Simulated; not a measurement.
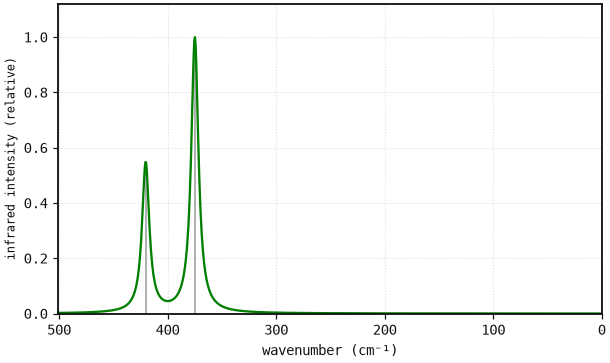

The figure shows the infrared spectrum of the zone-centre phonons. Lines are broadened by Lorentzians of 8 cm⁻¹ full width; the spectrum is scaled to its strongest line. These are zero-field (TO) frequencies; inactive modes don't show.

Computed with an electronic-structure code: perturbation theory at the zone centre of a relaxed insulator, optical modes (intensities summed over a level), dielectric tensors and Born charges, a negative frequency is imaginary, spin-unpolarised plane waves. Level: PBEsol.

**For which of these solids was it computed?**
A. CsH, P6_3/mmc (No. 194), 30.6 Å³/atom
B. KBr, P6_3/mmc (No. 194), 43.6 Å³/atom
C. SrZn₂N₂, P-3m1 (No. 164), 13.2 Å³/atom

A, CsH: strongest line at 374.9, highest clear line at 420.2 cm⁻¹. The others give: SrZn₂N₂, strongest line at 341.9, highest clear line at 341.9 cm⁻¹; KBr, strongest line at 116.0, highest clear line at 117.4 cm⁻¹.

For SrZn₂N₂, limits of the calculation: response not fully shown to be converged on the k mesh.

Time and hardware: 3 timed runs behind this (PBEsol phonon) took 41 s to 4.6 min of wall time each, on 2 to 4 threads of Arm Neoverse V1 or Arm Neoverse V2. The hosts were shared, so the times are rough. The program was a development build.
